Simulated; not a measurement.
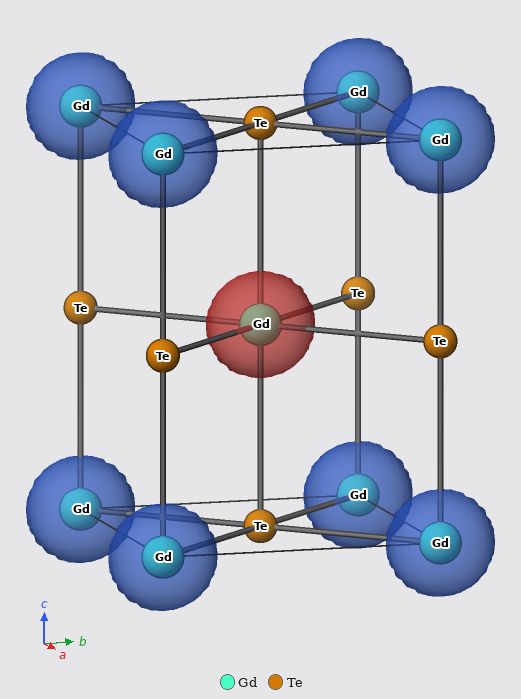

Figure 1: GdTe. Isosurfaces of the spin density (up minus down) at +0.4 (blue) and −0.4 e/Å³ (red), seen slightly off an axis. Sticks mark near contacts.

Space group Fm-3m (the run itself found P4/mmm); a cell that goes back to a database of computed crystals (as listed there, or changed since), not necessarily the ambient phase; spin-polarised.

Method: DFT, PBE, PAW with the program's default frozen-core files, scalar-relativistic.

Core electrons are frozen (PAW), and the valence fields are smoothed inside the atomic spheres.

**Where is the spin, and how is it ordered?**

The largest spin moments sit on Gd: +6.8 μB and −6.8 μB in one cell of 4 atoms: antiferromagnetic in this solution, which needn't be the ground state, with some nearest magnetic neighbours parallel and some opposed. The cell of the calculation (4 atoms) carries 0.0 μB of net spin moment.

Run time: a run of the calculation behind this (4 atoms in its input) took 31 s on 2 threads of Arm Neoverse V2, with a peak memory of 0.59 GiB. The host was shared with other jobs. The program was a development build.
